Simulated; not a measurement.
## Mending a single-point calculation on MoS₂

System: MoS₂ (P-6m2, 3 atoms in the cell).
Method of the first run: DFT, PBE, plane waves, PAW.

The structure derives from a Materials Project entry. The geometry comes from this level: r2scan-rvv10. Text and figures count atoms from 1; the logs count them from 0 in places.

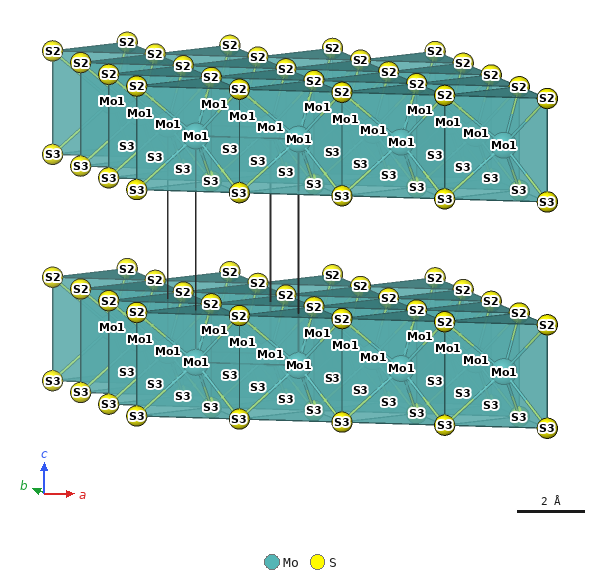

The structure as given in the input (polyhedral view of the cell of the calculation, repeated 3 × 3 × 1, seen slightly off an axis; polyhedra are completed across the faces of the cell; atoms are numbered from 1 in the order of the input).

**The input, the first run**
```yaml
crystal:
  lattice:
    - [3.1710536536, 0.0, 0.0]
    - [-1.5855268268, 2.7462130208, 0.0]
    - [0.0, 0.0, 6.8097212861]
  atoms:
    - { symbol: Mo, position: [0.0, 0.0, 0.0] }
    - { symbol: S, position: [0.3333333333, 0.6666666667, 0.2285695381] }
    - { symbol: S, position: [0.3333333333, 0.6666666667, 0.7714304619] }
kpoints:
  mp_grid: { grid: [6, 6, 4] }
hamiltonian:
  xc: pbe
scf:
  occupations: { method: fixed }
  n_extra_bands: 4
  n_bands: 12
output:
  forces: true
  stress: true
  eigenvalues: true
```

Command:
```bash
dft run input.yaml --threads 4 --pin off --max-ram 4608MiB --backend cpu --events-out ev --progress --plain --runs-dir out
```

Hardware: 4 threads of Arm Neoverse N1, 16 GiB of memory available, shared host.

**Output (the first run)**
```
Error: YAML parse error: error: line 17 column 3: unknown field `n_bands`, expected one of max_iter, algorithm, n_extra_bands, self_checks, convergence, lower_state_search, omitted_lower_state_checks, lower_solution_reach, mixing, occupations, eigensolver, initial_density, exx
  --> <input>:17:3
   |
15 |   occupations: { method: fixed }
16 |   n_extra_bands: 4
17 |   n_bands: 12
   |   ^ unknown field `n_bands`, expected one of max_iter, algorithm, n_extra_bands, self_checks, convergence, lower_state_search, omitted_lower_state_checks, lower_solution_reach, mixing, occupations, eigensolver, initial_density, exx
18 | output:
19 |   forces: true
   |
```

**What went wrong, and how is the input to be mended?**

Some settings of this run were drawn to be unusual or wrong. The program refused the input: “YAML parse error: error: line 17 column 3: unknown field `n_bands`, expected one of max_iter, algorithm, n_extra_bands, self_checks, convergence, lower_state_search, omitted_lower_state_checks, lower_solution_reach, mixing, occupations, eigensolver, initial_density, exx --> <input>:17:3 | 15 | occupations: { method: …”

A run of the same system that converges differs from this input as follows (lines with − go, lines with + come):
```diff
-  n_bands: 12
```

**Output, shortened to warnings, some set-up lines, iterations and results (the second run)**
```
Basis set: ecut = 420 eV, 1175 PW (Γ), exchange–correlation on 48×48×96 points (8 copies of the dense FFT grid, shifted against one another)
Symmetry: 12 space group operations
k-points: 21 of 144 (time reversal used)
Initial density: superposition of atomic densities (neutral atoms: chi_scale 0, normalization atom), corrected by the library's trained network
[...]
SCF iter   1: F=—  HF=-6762.782804 eV  |F-HF|=—  |Δ(HF+E_count)|=         —  Δρ=5.21e-3  dr2=6.89e-3  ethr=1.77e-3  ⟨swp⟩=5.0  Hψ=1672  notcnv=0  defer=33
SCF iter   2: F=—  HF=-6762.790240 eV  |F-HF|=—  |Δ(HF+E_count)|=   7.44e-3  Δρ=4.05e-3  dr2=1.81e-2  ethr=2.65e-5  ⟨swp⟩=2.4  Hψ=763  notcnv=0  defer=42
SCF iter   3: F=—  HF=-6762.789481 eV  |F-HF|=—  |Δ(HF+E_count)|=   7.59e-4  Δρ=2.61e-3  dr2=5.40e-3  ethr=2.65e-5  ⟨swp⟩=2.6  Hψ=571  notcnv=0  defer=42
SCF iter   4: F=—  HF=-6762.790229 eV  |F-HF|=—  |Δ(HF+E_count)|=   7.48e-4  Δρ=9.00e-4  dr2=5.16e-4  ethr=2.08e-5  ⟨swp⟩=2.0  Hψ=409  notcnv=0  defer=42
SCF iter   5: F=—  HF=-6762.790403 eV  |F-HF|=—  |Δ(HF+E_count)|=   1.74e-4  Δρ=1.78e-4  dr2=1.58e-5  ethr=1.98e-6  ⟨swp⟩=2.1  Hψ=476  notcnv=0  defer=35
SCF iter   6: F=—  HF=-6762.790503 eV  |F-HF|=—  |Δ(HF+E_count)|=   9.96e-5  Δρ=2.13e-5  dr2=2.83e-7  ethr=6.09e-8  ⟨swp⟩=2.0  Hψ=505  notcnv=0  defer=2
SCF iter   7: F=-6762.790503 eV  HF=-6762.790503 eV  |F-HF|=1.15e-8  |Δ(HF+E_count)|=   2.09e-7  Δρ=3.68e-6  dr2=3.50e-9  ethr=3.85e-10  ⟨swp⟩=7.8  Hψ=1907  notcnv=0
SCF 1 converged in 7 iterations: F = -6762.790503 eV  dr2 = 3.50e-9
SCF converged after 7 iterations
Free energy (F): -6762.790503 eV
Harris-Foulkes:  -6762.790503 eV  (|F-HF|=1.15e-8)
Internal energy: -6762.790503 eV  (E = F + TS)
E sigma→0 (E₀):  -6762.790503 eV
Fermi energy:    9.097243 eV
--- Per-component energies (eV) ---
  E_band       = -196.375509
  E_kinetic    = 656.200013
  E_local      = -2451.522596  (includes V_loc(G=0)·N_el)
  E_nonlocal   = 199.182439
  E_hartree    = 979.081543
  E_xc         = -378.546846
  E_vxc        = -405.035415  (∫ρ·V_xc dr)
  E_paw        = -4401.550705  (= ΣΔE_a)
  E_vpaw       = -153.363349  (= ΣTr[D̂ρ^β])
  E_aug_tail   = 0.000042  (compensation charges beyond the density's cutoff)
  E_ewald      = -1365.634393
  E_smearing   = -0.000000  (= −TS)
  E_closure    = 0.000000  (closes the sum)
  Σ components = -6762.790503   (vs F -6762.790503, Δ=0.00e0)
--- Forces (eV/Å), atoms counted from 1 ---
  atom   1  Mo     0.00000000     0.00000000     0.00000000
  atom   2  S      0.00000000     0.00000000     0.13629328
  atom   3  S      0.00000000     0.00000000    -0.13629328
  max |Σ_I F_I| component: 1.41e-16 eV/Å
--- Stress (GPa, compression-positive) ---
        1.743272       0.000000       0.000000
       -0.000000       1.743272       0.000000
        0.000000       0.000000       2.797087
  P = ⅓ Tr σ = 2.0945 GPa (20.945 kbar)
```

**The two runs side by side**

```csv
quantity,the first run,the second run
outcome,refused,converged
free energy per atom (eV),–,−2254.2635
gap on the mesh (eV),–,1.27
pressure (GPa),–,2.09
volume per atom (Å³),–,19.77
largest force (eV/Å),–,0.136
SCF iterations,–,7
irreducible k-points,–,21
plane waves at Γ,–,1175
```
